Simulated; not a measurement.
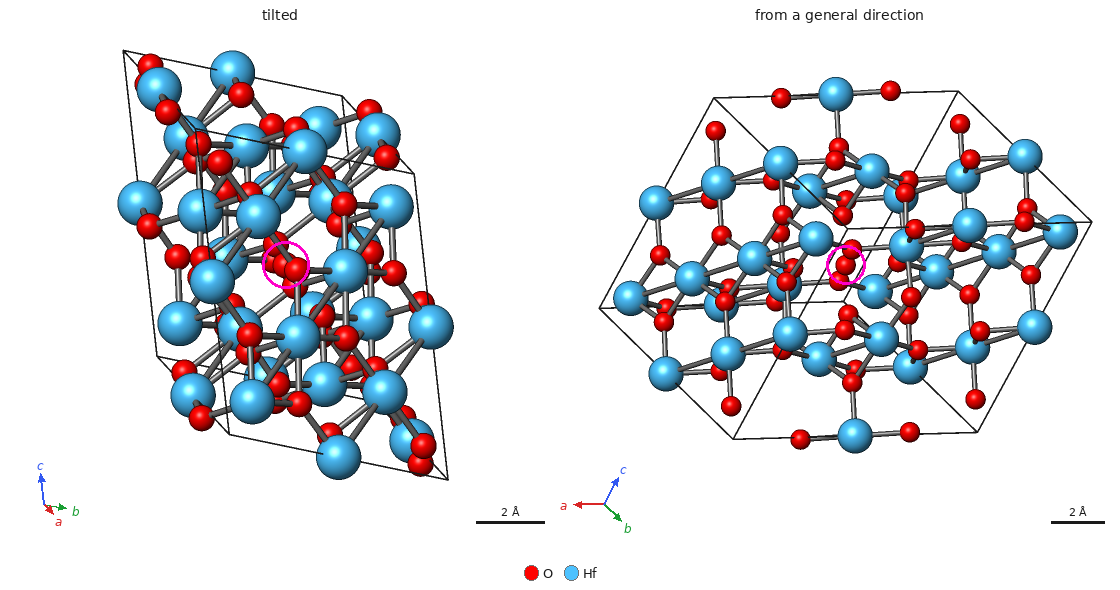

The figure gives a ball-and-stick picture of the atoms, viewed slightly off an axis and from a general direction. The supercell is outlined; an atom on or near a face, edge or corner is repeated at each equivalent position. The host is HfO₂, in a cell of 48 sites, and the cell carries a charge of +2. A ring marks the defect's site.

Question: Name the defect and give its surroundings.

Answer: Oxygen on a hafnium site (an antisite). It has no bonds drawn to it. Some metal-metal contacts may not be counted.

The atoms were relaxed in the host's cell with DFT PBEsol, scalar-relativistic, plane waves, PAW.

The PBEsol relaxation behind this (48 atoms in its input) needed 2.6 min on 4 threads of Arm Neoverse V2, with a peak memory of 2.8 GiB. The machine was shared with other jobs. The program was a development build.
